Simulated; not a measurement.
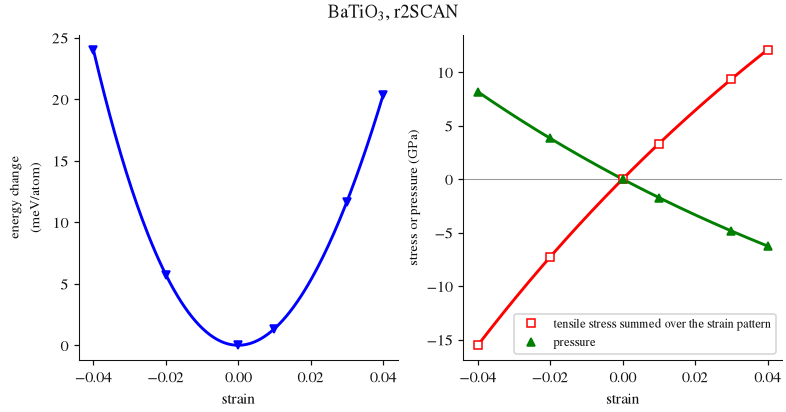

The plot gives the computed energy change, tensile stress summed over the strain pattern and pressure against strain for BaTiO₃, space group Amm2 (No. 38).

The given structure:
```xyz
5
Lattice="3.9951 0.0000 0.0000 0.0000 2.8425 2.8480 0.0000 -2.8425 2.8480" Properties=species:S:1:pos:R:3 pbc="T T T"
Ba    0.0000    0.0000    0.0251
Ti    1.9976    0.0000    2.9253
O     0.0000    0.0000    2.8179
O     1.9976   -1.4004    4.2251
O     1.9976    1.4004    4.2251
```

Calculation: homogeneous strain of a crystal along one Voigt pattern with engineering shear, fractional coordinates fixed, by plane-wave density functional theory with PAW datasets, free energies less that of the undisturbed cell, pressure positive in compression; scalar-relativistic. Level: r2SCAN+U, no spin polarisation.

- wave cutoff: 500 eV
- k mesh: 6×6×6
- occupations: Gaussian
- smearing width: 0.05 eV
- k shift: (0, 0, 0) (mesh steps)
- start: relaxed
- strain pattern: (0, 1, 0, 0, 0, 0) (xx yy zz yz xz xy with engineering shear)

Is the given structure stable along this path?

Yes: the energy rises on both sides of the starting structure, which is therefore a minimum along this path.

What does the tensile stress summed over the strain pattern do across the range?

It rises from −15.5 GPa at strain −0.04 to 12.1 GPa at 0.04, and changes sign near 0.00.

What does the pressure do across the range?

It falls from 8.2 GPa at strain −0.04 to −6.3 GPa at 0.04, and changes sign near 0.00.

Cost: 6 of the runs behind this (r2SCAN+U single point; inputs of 5 atoms) took 46 to 63 s of wall time each (median 54 s), on one thread of Intel Xeon at 2.5 GHz (Skylake/Cascade Lake). Launch command: `dft run input.yaml --threads 1 --pin off --max-ram 2560MiB --backend cpu --events-out ev --progress --plain --runs-dir out`. The hosts were shared, and the program was a development build.
